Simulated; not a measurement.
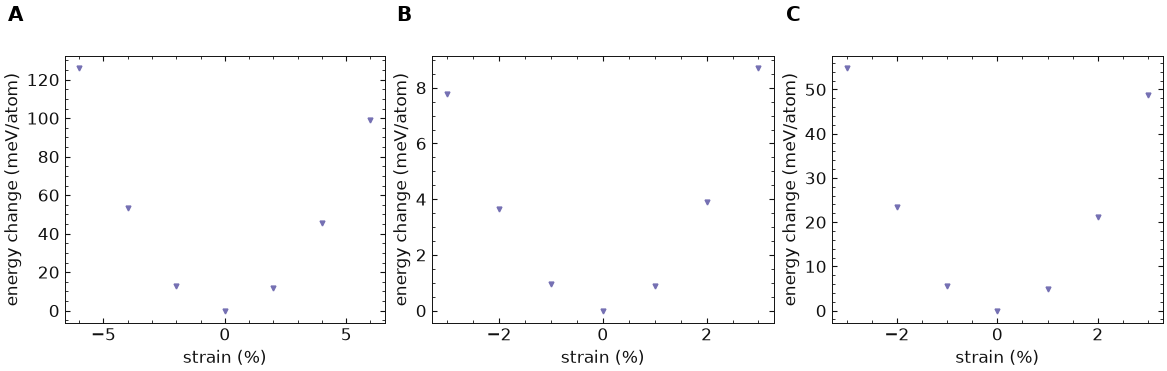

Each panel shows the energy change against strain for one of these solids: Al₃Cu, P4/mmm (No. 123), 14.6 Å³/atom, strain kind uniaxial c; W, Im-3m (No. 229), 15.9 Å³/atom, strain kind biaxial ab; WSe₂, P-6m2 (No. 187), 52.8 Å³/atom, strain kind biaxial ab.

Method: energy, stress and cell of a relaxed crystal along a series of strains, atoms and what the cell freedom names relaxed within the symmetry; stress is positive in compression; plane waves with PAW datasets, Γ-centred k mesh; energies extrapolated to zero smearing. Level: r2SCAN, no spin polarisation.

> Match the panels to the solids.

A is WSe₂ (energy change from 0 meV/atom to 126 meV/atom); B is Al₃Cu (energy change from 0.00 meV/atom to 8.70 meV/atom); C is W (energy change from 0.00 meV/atom to 54.79 meV/atom).

For W, limits of the calculation: given cell holds a small stress on this mesh.

For WSe₂, limits of the calculation: a crossing between the sampled k points may be missed; xc potential rough in thin density.

Timing: 21 timed runs behind this (inputs of 2 to 4 atoms) needed 8.4 s to 2.3 min of wall time each (median 1.9 min), on one thread of Arm Neoverse V2 or Intel Xeon Platinum 8259CL (Skylake/Cascade Lake). The hosts were shared, and the program was a development build.
